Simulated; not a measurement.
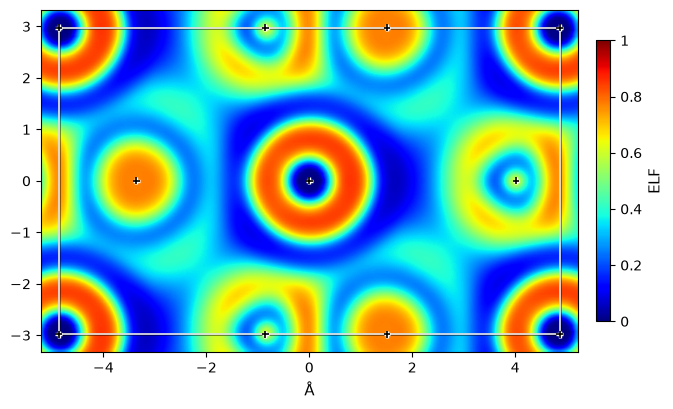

The ELF on a plane through atoms (crosses mark nuclei in the plane).

Level of theory: Kohn-Sham DFT of a periodic cell, PBEsol, built-in PAW.

Candidates:
A. LaSi₃Rh, a = 4.21 Å, b = 4.21 Å, c = 9.74 Å, α = 90.00°, β = 90.00°, γ = 90.00°. Space group I4mm; a cell that goes back to a database of computed crystals (as listed there, or changed since), not necessarily the ambient phase; computed pressure about 3 GPa in this cell.
B. Sb, a = 3.18 Å, b = 3.18 Å, c = 5.21 Å, α = 90.00°, β = 90.00°, γ = 90.00°. Space group I4/mmm; a cell that goes back to a database of computed crystals (as listed there, or changed since), not necessarily the ambient phase.

Which candidate gave the map?

Answer. Candidate A: LaSi₃Rh on the (110) plane of the conventional cell, which holds La, Rh and Si. Si–Rh (2.36 Å): the ELF peaks at about 0.75 in the valence shell of Si, 0.8 Å from its nucleus, and is about 0.40 at the midpoint. La–Si (3.10 Å): the ELF peaks at about 0.65 in the valence shell of Si, 0.9 Å from its nucleus, and drops to about 0.15 between the two atoms.

Wall time of the runs: PBEsol single point (5 atoms), 5.9 s on 2 threads of Intel Xeon 6975P-C (Granite Rapids); PBEsol cell relaxation, 13 s on 2 threads of AMD EPYC 7R43 (Zen 3). This isn't a like-for-like benchmark. The hosts were shared, so the times are rough. The program was a development build.
